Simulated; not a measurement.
System: NiPt₃, space group Pm-3m (No. 221).

The given structure:
```
CELL_PARAMETERS angstrom
3.85504 0.00000 0.00000
0.00000 3.85504 0.00000
0.00000 0.00000 3.85504
ATOMIC_POSITIONS crystal
Ni 0.00000 0.00000 0.00000
Pt 0.00000 0.50000 0.50000
Pt 0.50000 0.00000 0.50000
Pt 0.50000 0.50000 0.00000
```

Calculation: several magnetic starts of one crystal ranked with cell and atoms relaxed in each order, signs over the magnetic atoms (u up, d down), a propagation vector with a half doubling the cell with reversed moments; plane-wave DFT of a periodic cell. Level: PBE.

| setting | value |
| --- | --- |
| cell charge | 0 e |
| exact exchange fraction | 0 |
| potentials | PAW default |
| wave cutoff | 420 eV |
| k mesh | 12x12x12 |
| occupation rule | Gaussian |
| occupation width | 0.1 eV |

The k mesh is that of the cell as given; doubled cells use half as many points along the doubled vectors; key: 1 = non-magnetic; 2 = ferromagnetic; 3 = antiferromagnetic doubled q=(1/2 1/2 1/2).

Predict the energy above the lowest of each magnetic start.

Among these starts the lowest are no. 3 and no. 2, which are equal within what the calculation resolves; no. 1 is 13.5 meV/atom higher.

| magnetic start | energy above the lowest (meV/atom) | largest site moment (μB) | final order |
| --- | --- | --- | --- |
| no. 1 | 13.5 | 0.000 | non-magnetic |
| no. 2 | 0.7 | 0.696 | ferromagnetic |
| no. 3 | 0.0 | 0.877 | antiferromagnetic |

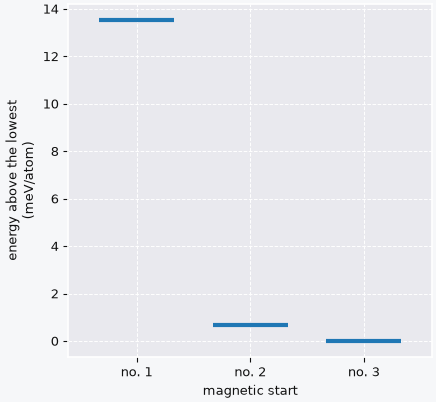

Timing: 3 timed runs behind this (PBE cell relaxation; inputs of 4 to 8 atoms) took 36 s to 2.5 min of wall time each, on one thread of Arm Neoverse V2. Launch command: `dft run input.yaml --threads 1 --pin off --max-ram 2560MiB --backend cpu --events-out ev --progress --plain --runs-dir out`. The hosts were shared, and the program was a development build.
